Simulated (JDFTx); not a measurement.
# BaF₂: 6 runs along one coordinate

System: BaF₂ (Fm-3m, 3 atoms in the cell).
Method: Kohn-Sham DFT of a periodic cell, PBE, PseudoDojo-SR-PBE-0.5-standard, no spin polarisation (JDFTx 1.7.0 (patched build)).

The 6 runs differ only in the geometry, by an even scaling of the cell at fixed fractional positions. The structure derives from an entry of the Crystallography Open Database.

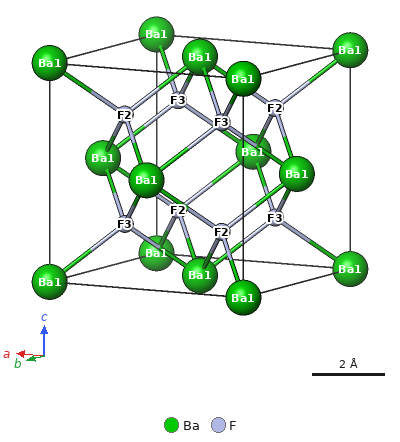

Figure 1. The structure of run 4 (ball-and-stick view of the cell 4 times as large as that of the calculation, set on its symmetry axes, seen at an oblique angle; atoms are numbered from 1 in the order of the input). An atom can appear more than once, as a periodic image.

**Input of run 4**
```
lattice \
    0.0000000000     5.8582454726     5.8582454726 \
    5.8582454726     0.0000000000     5.8582454726 \
    5.8582454726     5.8582454726     0.0000000000
coords-type Lattice
ion Ba     0.0000000000     0.0000000000     0.0000000000 1
ion F      0.7500000000     0.7500000000     0.7500000000 1
ion F      0.2500000000     0.2500000000     0.2500000000 1

ion-species pseudo/Ba.upf
ion-species pseudo/F.upf
elec-cutoff 42 336
elec-ex-corr gga-PBE
kpoint-folding 8 8 8
elec-smearing Fermi 0.0018374661
elec-n-bands 18
electronic-SCF nIterations 100 energyDiffThreshold 1e-09
electronic-minimize nIterations 30 energyDiffThreshold 1e-7
forces-output-coords Cartesian

dump-name run.$VAR
dump End Ecomponents EigStats BandEigs Kpoints Forces Stress
```

Command:
```bash
jdftx -c 1 -i BaF2.in -o BaF2.out
```

Run 3 differs from it as follows:
```diff
-    0.0000000000     5.8582454726     5.8582454726 \
-    5.8582454726     0.0000000000     5.8582454726 \
-    5.8582454726     5.8582454726     0.0000000000
+    0.0000000000     5.8189272043     5.8189272043 \
+    5.8189272043     0.0000000000     5.8189272043 \
+    5.8189272043     5.8189272043     0.0000000000
```

**Results, with one run withheld**

```csv
run,volume per atom (Å³),"free energy per atom, from the lowest run given (meV)",pressure (GPa),gap on the mesh (eV)
1,18.670,24.37,5.33,7.12
2,19.067,13.12,3.75,7.03
3,19.464,?,?,?
4,19.862,1.31,1.09,6.85
5,20.259,0.00,−0.03,6.76
6,20.656,1.32,−1.03,6.67
```

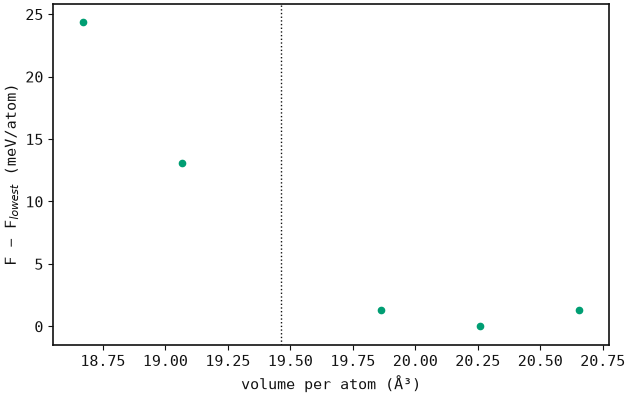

Figure 2. Free energy per atom of the runs given; the dotted line marks run 3.

Fit the runs given and predict run 3.

A cubic polynomial in V^(−2/3) (the Birch–Murnaghan form), fitted to the 5 runs given, misses them by under 0.01 meV per atom. With x = V^(−2/3) − 0.13719 Å⁻², it reads F = 2.8736 + 2225.4 x + 4.3432e+05 x² + 1.2639e+06 x³ (meV per atom). At run 3 it gives 5.57 meV per atom, and the run itself gives 5.57. The slope of the fit gives a pressure −dF/dV of 2.36 GPa there, and the run prints 2.37 GPa. The fit has its minimum at 20.251 Å³ per atom, where V d²F/dV² gives 54.1 GPa: the bulk modulus at this level, since symmetry fixes the shape and the positions. The gap on the mesh goes, without turning, from 7.12 eV in run 1 to 6.67 eV in run 6; run 3 has 6.94 eV. These are gaps of this functional on this mesh, which can miss the band edges; they aren't the measured gap.

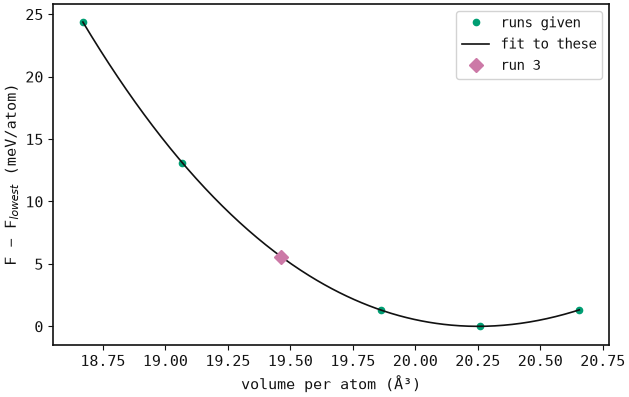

Figure 3. The fit and the withheld run.

**Some lines of the output (run 3)**
```
[...]
unit cell volume = 394.057
     Etot =      -74.0011747321379119
	HOMO-LUMO gap: +0.255000
	Optical gap  : +0.258983 at state 0 ( [ +0.000000 +0.000000 +0.000000 ] spin 0 )
```

Timing: 6 timed runs behind this (PBE equation of state; inputs of 3 atoms) took 2.4 to 3.9 min of wall time each (median 3.4 min), on one thread of Intel Xeon 6975P-C (Granite Rapids). The hosts were shared, so the times are rough.
